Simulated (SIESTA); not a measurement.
## Energy of WP₂ along an even scaling of the cell

System: WP₂ (C2/m, 6 atoms in the cell).
Method: Kohn-Sham DFT of a periodic cell, LDA, PseudoDojo 0.4 standard, converted to PSML, no spin polarisation (SIESTA 5.4.2).

The 7 runs differ only in the geometry, by an even scaling of the cell at fixed fractional positions. The structure derives from an entry of the Crystallography Open Database.

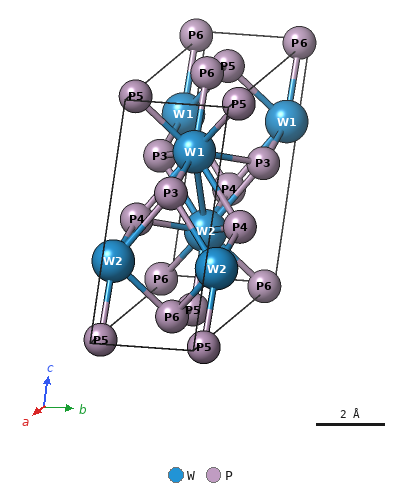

Figure 1. The structure of run 4 (ball-and-stick view of the cell 2 times as large as that of the calculation, set on its symmetry axes, seen slightly off an axis; atoms are numbered from 1 in the order of the input). An atom can appear more than once, as a periodic image.

## Input of run 4
```
SystemName                      P2W
SystemLabel                     P2W
NumberOfSpecies                 2
NumberOfAtoms                   6
%block ChemicalSpeciesLabel
  1  74 W
  2  15 P
%endblock ChemicalSpeciesLabel

LatticeConstant                 1.0 Ang
%block LatticeVectors
     4.2500000000    -1.5840000000     0.0000000000
     4.2500000000     1.5840000000     0.0000000000
    -3.6613405039     0.0000000000     6.5065921737
%endblock LatticeVectors
AtomicCoordinatesFormat         Fractional
%block AtomicCoordinatesAndAtomicSpecies
     0.1582000000     0.1582000000     0.7065000000  1  W
     0.8418000000     0.8418000000     0.2935000000  1  W
     0.4012000000     0.4012000000     0.6032000000  2  P
     0.5988000000     0.5988000000     0.3968000000  2  P
     0.8620000000     0.8620000000     0.9759000000  2  P
     0.1380000000     0.1380000000     0.0241000000  2  P
%endblock AtomicCoordinatesAndAtomicSpecies

%block kgrid.MonkhorstPack
    7   0   0  0.0
    0   7   0  0.0
    0   0   3  0.0
%endblock kgrid.MonkhorstPack
XC.Functional                   LDA
XC.Authors                      PW92
PAO.BasisSize                   DZP
PAO.EnergyShift                 0.003 Ry
Mesh.Cutoff                     800 Ry
OccupationFunction              FD
ElectronicTemperature           0.05 eV
MaxSCFIterations                120
SCF.MustConverge                false
SCF.Mixer.Method                Pulay
SCF.Mixer.Weight                0.25
SCF.Mixer.History               8
SCF.DM.Tolerance                5.0e-05
SCF.H.Tolerance                 1.0e-03 eV
WriteForces                     true
Charge.Mulliken                 end
%block PAO.Basis
  W 5
  n=5 0 2
    3.045 0.000
  n=6 0 2
    7.565 0.000
  n=5 1 2
    3.655 0.000
  n=6 1 1
    7.565
  n=5 2 2
    6.615 0.000
%endblock PAO.Basis
```

Command:
```bash
siesta P2W.fdf > P2W.out 2>&1
```

Lattice vectors (Å) and fractional positions of run 4:
```
   4.250000   -1.584000    0.000000
   4.250000    1.584000    0.000000
  -3.661341    0.000000    6.506592
W   0.158200  0.158200  0.706500
W   0.841800  0.841800  0.293500
P   0.401200  0.401200  0.603200
P   0.598800  0.598800  0.396800
P   0.862000  0.862000  0.975900
P   0.138000  0.138000  0.024100
```

Run 6 differs from it as follows:
```diff
-     4.2500000000    -1.5840000000     0.0000000000
-     4.2500000000     1.5840000000     0.0000000000
-    -3.6613405039     0.0000000000     6.5065921737
+     4.3059274662    -1.6048444957     0.0000000000
+     4.3059274662     1.6048444957     0.0000000000
+    -3.7095215621     0.0000000000     6.5922150476
```

## Results, with one run withheld

```tsv
run	volume per atom (Å³)	free energy per atom, from the lowest run given (meV)	pressure (GPa)
1	13.725	21.02	11.10
2	14.017	5.83	5.68
3	14.309	0.00	0.83
4	14.601	2.54	−3.53
5	14.893	12.59	−7.42
6	15.185	?	?
7	15.477	52.16	−14.03
```

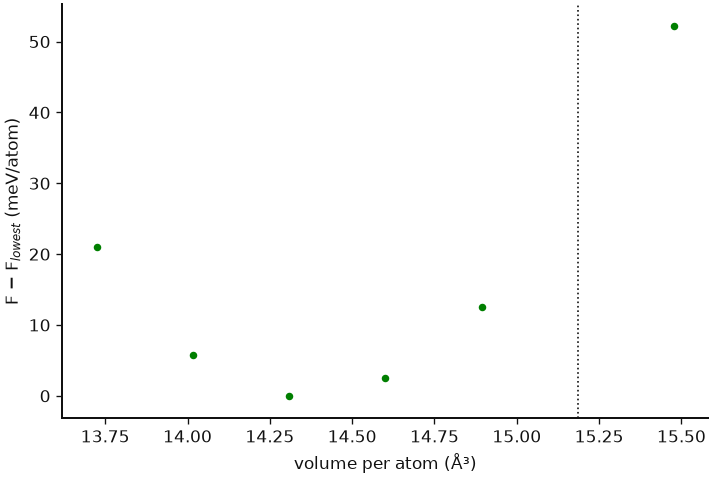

Figure 2. Free energy per atom of the runs given; the dotted line marks run 6.

What should run 6 give?

A cubic polynomial in V^(−2/3) (the Birch–Murnaghan form), fitted to the 6 runs given, misses them by under 0.01 meV per atom. With x = V^(−2/3) − 0.16829 Å⁻², it reads F = 0.58388 − 1496.1 x + 7.7662e+05 x² + 9.568e+05 x³ (meV per atom). At run 6 it gives 29.36 meV per atom, and the run itself gives 29.36. The slope of the fit gives a pressure −dF/dV of −10.92 GPa there, and the run prints −10.91 GPa. The fit has its minimum at 14.362 Å³ per atom, where V d²F/dV² gives 221 GPa. Cell shape and fractional positions are held, so this is the stiffness under even scaling; the relaxed bulk modulus wasn't computed.

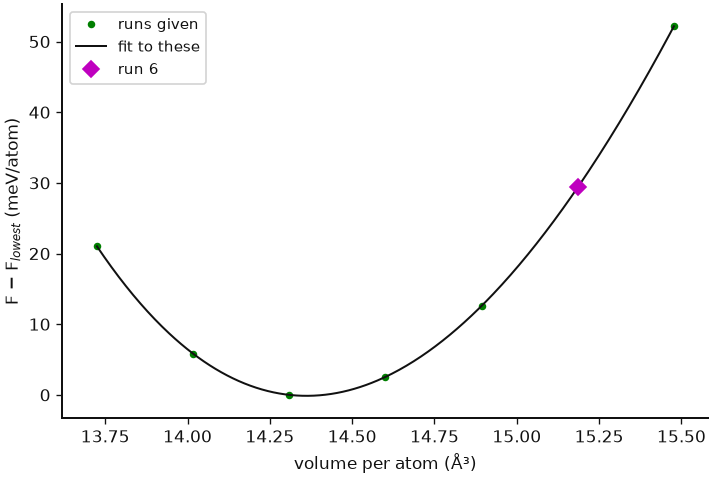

Figure 3. The fit and the withheld run.

## Some lines of the output (run 6)
```
[...]
outcell: Cell volume (Ang**3)        :     91.1089
stepf: Fermi-Dirac step function
siesta: Etot    =     -4884.629118
siesta: FreeEng =     -4884.648717
        iscf     Eharris(eV)        E_KS(eV)     FreeEng(eV)     dDmax    Ef(eV) dHmax(eV)
siesta: E_KS(eV) =            -4890.2192
siesta: E_KS - E_eggbox =     -4890.2192
siesta: Etot    =     -4890.219241
siesta: FreeEng =     -4890.232898
siesta:         Fermi =      -4.597041
siesta: Cell volume =         91.108947 Ang**3
    Orbital volume contribution        =           5.415636 eV
```

Notes: Points of doubt noted for this run: mulliken charges of long orbitals. Spin–orbit coupling is left out, which matters for W. With a small basis of atomic orbitals these values can differ much from converged plane-wave results.

Cost: 7 timed runs behind this (LDA single point; inputs of 6 atoms) took 2.4 to 3 min of wall time each (median 2.8 min), on one thread of Arm Neoverse V2. The hosts were shared with other jobs.
